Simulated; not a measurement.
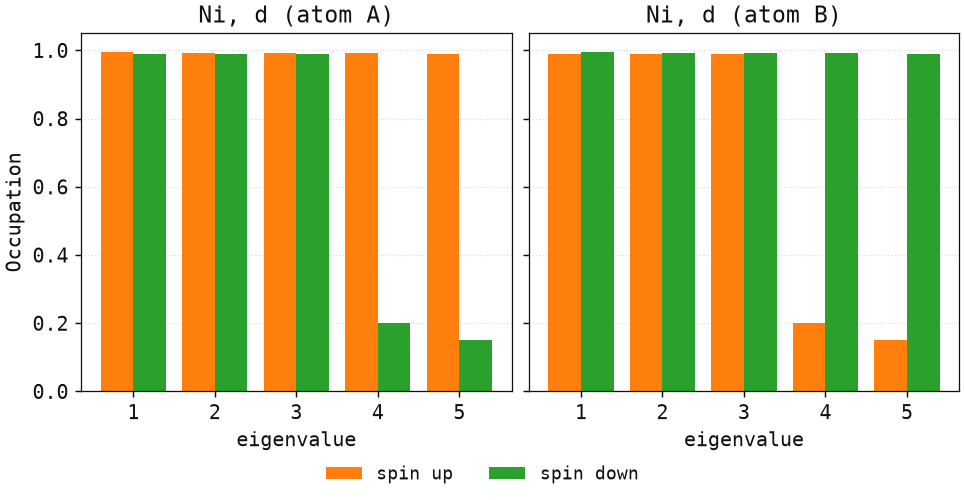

Describe the figure.

Eigenvalues of the local occupation matrix of the d shell, one panel for each unlike atom (Löwdin-orthogonalised atomic projectors). System: La$_{2}$NiO$_{4}$, space group I4/mmm, 14 atoms in the cell. DFT with PBE, PAW plane waves, Ueff = 3.8 eV on Ni d, spin-polarised, 2×5×5 k mesh, 420 eV cutoff, Fermi-Dirac smearing of 0.1 eV.

Counting eigenvalues over 0.6 as filled, Ni (atom A) has 8 filled d states (d⁸), 5 up and 3 down; the eigenvalues sum to 8.3; Ni (atom B) has 8 filled d states (d⁸), 3 up and 5 down; the eigenvalues sum to 8.3. The small eigenvalues come from mixing with neighbours' orbitals.

The atoms aren't at rest in this cell (largest force 0.6 eV/Å), so the relaxed material can differ. The cell is at −6 GPa in this functional.

The run behind this (14 atoms in its input) took 50 s of wall time on 2 threads (processor not recorded). The program was a development build.
